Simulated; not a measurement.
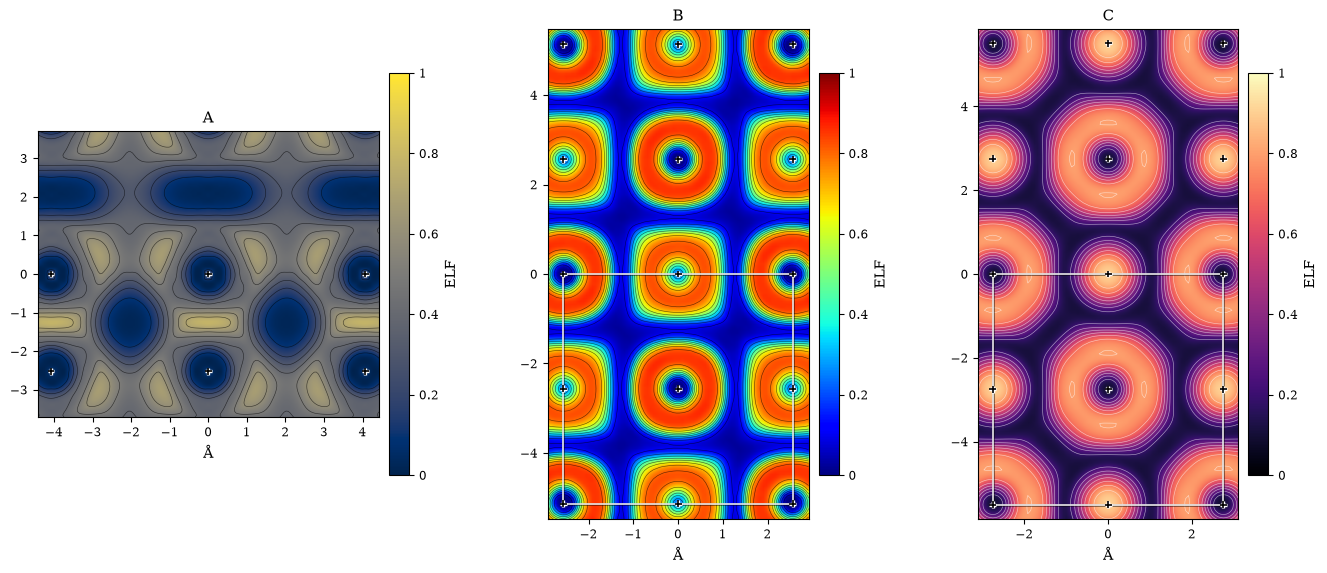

The electron localisation function of 3 systems, each on a plane through atoms (crosses mark nuclei in the plane).

All numbers below come from Kohn-Sham DFT of a periodic cell, PBE, built-in PAW.

System 1: Ge, the (010) plane of the conventional cell. Space group P6₃/mmc; a structure from a database of computed crystals, not necessarily the ambient phase.

```cif
data_structure
_symmetry_space_group_name_H-M 'P 1'
_symmetry_Int_Tables_number 1
_cell_length_a 4.0760
_cell_length_b 4.0760
_cell_length_c 6.7288
_cell_angle_alpha 90.000
_cell_angle_beta 90.000
_cell_angle_gamma 120.000
_cell_volume 96.81
loop_
_atom_site_label
_atom_site_type_symbol
_atom_site_fract_x
_atom_site_fract_y
_atom_site_fract_z
_atom_site_occupancy
Ge1 Ge 0.33333 0.66667 0.93710 1
Ge2 Ge 0.66667 0.33333 0.43710 1
Ge3 Ge 0.33333 0.66667 0.56290 1
Ge4 Ge 0.66667 0.33333 0.06290 1
```

System 2: MnSe, the (001) plane of the conventional cell. Space group Fm-3m; a structure from a database of computed crystals, not necessarily the ambient phase; computed pressure about −3 GPa in this cell; spin-polarised.

```xyz
8
Lattice="5.5048 0.0000 0.0000 0.0000 5.5048 0.0000 0.0000 0.0000 5.5048" Properties=species:S:1:pos:R:3 pbc="T T T"
Se    2.7524    0.0000    0.0000
Se    0.0000    2.7524    0.0000
Se    0.0000    0.0000    2.7524
Se    2.7524    2.7524    2.7524
Mn    0.0000    0.0000    0.0000
Mn    2.7524    2.7524    0.0000
Mn    2.7524    0.0000    2.7524
Mn    0.0000    2.7524    2.7524
```

System 3: SrO, the (010) plane of the conventional cell. Space group Fm-3m; computed pressure about 3 GPa in this cell.

```
Sr O
1.0
     5.13260    0.00000    0.00000
     0.00000    5.13260    0.00000
     0.00000    0.00000    5.13260
Sr O
4 4
Direct
  0.50000 0.00000 0.00000
  0.00000 0.50000 0.00000
  0.00000 0.00000 0.50000
  0.50000 0.50000 0.50000
  0.00000 0.00000 0.00000
  0.50000 0.50000 0.00000
  0.50000 0.00000 0.50000
  0.00000 0.50000 0.50000
```

Question: Which map belongs to which system?

Answer: Panel A is system 1, Ge: the plane holds Ge. Ge–Ge (2.52 Å): the ELF peaks at about 0.80 between the atoms: a covalent bond. Panel B is system 3, SrO: the plane holds Sr and O. Sr–O (2.57 Å): the ELF is about 0.10 at the midpoint (a closed-shell, largely ionic contact). Panel C is system 2, MnSe: the plane holds Se and Mn. Mn–Se (2.75 Å): the ELF is about 0.45 at the midpoint.

Run times: 3 timed runs behind this (PBE single point; inputs of 2 to 4 atoms) took 0.59 to 6.5 s of wall time each, on 1 to 2 threads of Arm Neoverse V2 or Intel Xeon at 2.3 GHz. Launch command of the longest: `dft run input.yaml --threads 1 --pin off --max-ram 3584MiB --backend cpu --events-out ev --progress --plain --runs-dir out`. The hosts were shared, so the times are rough. The program was a development build.
